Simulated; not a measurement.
Read the following structure.

```yaml
crystal:
  lattice:
    - [4.45562, 0.00000, 0.00000]
    - [0.00000, 4.45562, 0.00000]
    - [0.00000, 0.00000, 4.45562]
  atoms:
    - { symbol: Ga, position: [0.00000, 0.00000, 0.00000] }
    - { symbol: N, position: [0.25000, 0.25000, 0.25000] }
    - { symbol: Ga, position: [0.00000, 0.50000, 0.50000] }
    - { symbol: N, position: [0.25000, 0.75000, 0.75000] }
    - { symbol: Ga, position: [0.50000, 0.00000, 0.50000] }
    - { symbol: N, position: [0.75000, 0.25000, 0.75000] }
    - { symbol: Ga, position: [0.50000, 0.50000, 0.00000] }
    - { symbol: N, position: [0.75000, 0.75000, 0.25000] }
```

Before looking at a picture, describe the arrangement of atoms.

Answer. The structure is one of GaN. It belongs to space group F-43m (No. 216) and has a face-centred cubic lattice. The arrangement is known as zinc blende (sphalerite type). In the cell are 4 Ga, 4 N, which makes 4 formula units. Each Ga atom is coordinated by four N in a tetrahedral arrangement at 1.93 Å. N bonds to four Ga in a tetrahedral arrangement at 1.93 Å. The bonds build a three-dimensional framework.

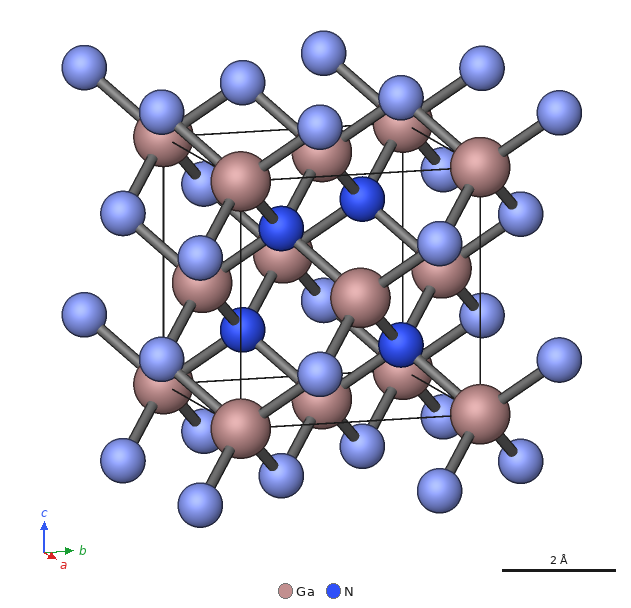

The structure above is drawn in ball-and-stick style and viewed slightly off an axis. The parallelepiped is the conventional unit cell. The bonded neighbours beyond the faces are included, in fainter colours. Colours: gallium pink, nitrogen blue.

Its origin is a structure listed in the Materials Project. The cell was then strained or its atoms displaced on purpose. The program was used for an electronic-structure calculation on it.

At this level of theory the cell isn't at rest (compressed, at 12 GPa), so its distances can differ from those at equilibrium, the more so the softer the solid.

A run of the PBE single point behind this (2 atoms in its input) took 1.4 s on one thread of Arm Neoverse V2. Command: `dft run input.yaml --threads 1 --pin off --max-ram 2560MiB --backend cpu --events-out ev --progress --plain --runs-dir out`. The host was shared with other jobs. The program was a development build.
